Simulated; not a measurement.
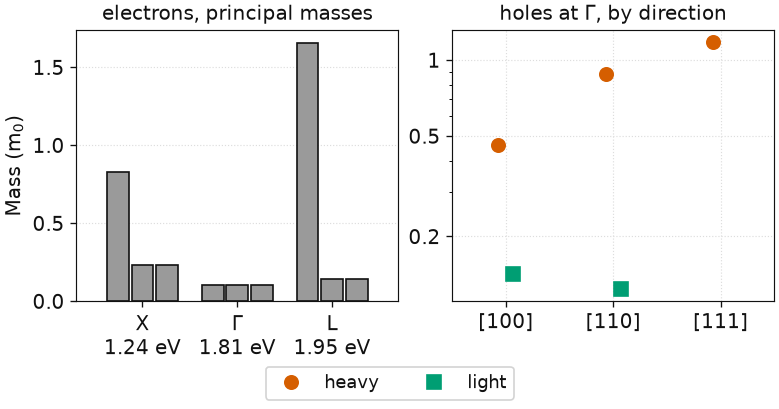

Effective masses at the band extrema of zincblende AlAs, space group F-43m, 2 atoms in the primitive cell, in a cell relaxed beforehand (cubic a = 5.675 Å), in units of the free-electron mass, from finite differences of the levels. Left, the three principal masses of each conduction valley, with its energy above the valence top; right, the masses of the bands that meet at the valence top. The light hole along [111] is left out. Each mass comes from the mean inverse mass of a pair of spin states, which spin-orbit coupling splits away from the extremum where the crystal has no centre of inversion.

Method: PBEsol, all-electron LAPW, spin-orbit coupling, no magnetisation, 8×8×8 k mesh, fixed occupations.

Hole masses: heavy 0.461 and light 0.142 along [100], heavy 1.18 along [111].

**Estimate the light-hole mass along [111] from the Luttinger form.**

Along [100] the inverse masses are γ1 ∓ 2γ2, so γ1 = 4.60 and γ2 = 1.22. Along [111] they are γ1 ∓ 2γ3 and add up to 2γ1, which gives a light mass of 0.12. The run gives 0.12, and γ3 = 1.87.

**What are the masses of the lowest valley?**

It lies at X, 1.24 eV above the valence top, with one mass of 0.829 and two of 0.234. Its 3 equivalent valleys give a density-of-states mass N^(2/3) (m1 m2 m3)^(1/3) = 0.742, and averaged over them a conductivity mass 3/(1/m1 + 1/m2 + 1/m3) = 0.308.

Not shown: a further valence band at Γ, 0.302 eV under the top.

```csv
valley,energy (eV),valleys,m1,m2,m3
X,1.24,3,0.829,0.234,0.234
Γ,1.81,1,0.107,0.107,0.107
L,1.95,4,1.66,0.14,0.14
```

LDA, GGA and most meta-GGA functionals understate gaps. An understated gap makes light masses too light.

Time and hardware: the run behind this (2 atoms in its input) took 18 s of wall time on 2 threads of Intel Xeon 6975P-C (Granite Rapids), with a peak memory of 0.47 GiB. The command was `dft run input.yaml --threads 2 --pin off --max-ram 5120MiB --backend cpu --events-out ev --progress --plain --runs-dir out`. The host was shared, so the time is rough. The program was a development build.
